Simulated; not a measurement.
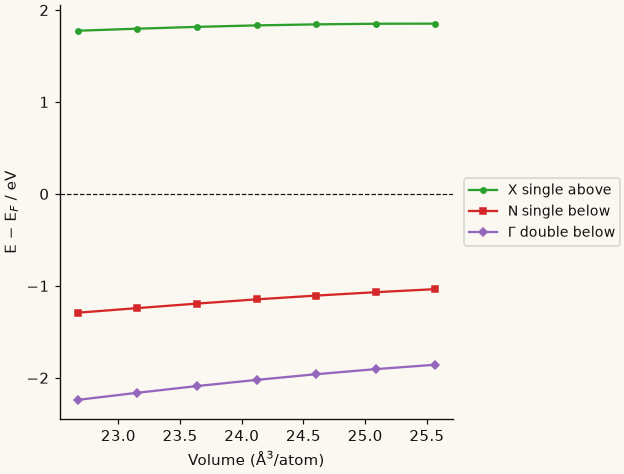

Levels at named k points against volume, from the Fermi level of each run. Each is named by its point, its degeneracy (spin aside) and its side of the Fermi level at the middle volume, where it is the nearest level on that side.

System: GaSb, space group I-4m2, 2 atoms in the primitive cell. The cell is scaled at fixed shape and fractional positions; at the middle volume, a = 5.507 Å, c = 3.181 Å (tetragonal axes). Level of theory: r2SCAN, built-in PAW, no spin polarisation, no spin-orbit coupling, 10×10×10 k mesh, 500 eV cutoff, Fermi-Dirac smearing of 0.05 eV.

> How does each level move against the Fermi level from 22.67 Å³/atom to 25.57 Å³/atom?

X single above goes from +1.77 to +1.85 eV, N single below goes from −1.29 to −1.04 eV and Γ double below goes from −2.24 to −1.86 eV.

> Does any of these levels cross the Fermi level?

No: each stays on its side over the whole range; the nearest approach is 1.04 eV.

| volume | X single above (eV) | N single below (eV) | Γ double below (eV) |
| --- | --- | --- | --- |
| 22.67 Å³/atom | 1.77 | −1.29 | −2.24 |
| 23.15 Å³/atom | 1.80 | −1.24 | −2.16 |
| 23.64 Å³/atom | 1.82 | −1.19 | −2.09 |
| 24.12 Å³/atom | 1.83 | −1.15 | −2.02 |
| 24.60 Å³/atom | 1.84 | −1.11 | −1.96 |
| 25.08 Å³/atom | 1.85 | −1.07 | −1.91 |
| 25.57 Å³/atom | 1.85 | −1.04 | −1.86 |

Spin-orbit coupling is left out, which matters for Sb. The PAW data sets were made with another functional. The usual form of GaSb is zincblende. The Fermi level is that of this mesh and smearing. The pressure runs from 2 to −4 GPa along the series.

Time and hardware: 7 timed runs behind this (r2SCAN single point; inputs of 2 atoms) took 9.3 to 14 s of wall time each (median 11 s), on 2 threads of Arm Neoverse V1. Launch command: `dft run input.yaml --threads 2 --pin off --max-ram 5632MiB --backend cpu --events-out ev --progress --plain --runs-dir out`. The hosts were shared, so the times are rough. The program was a development build.
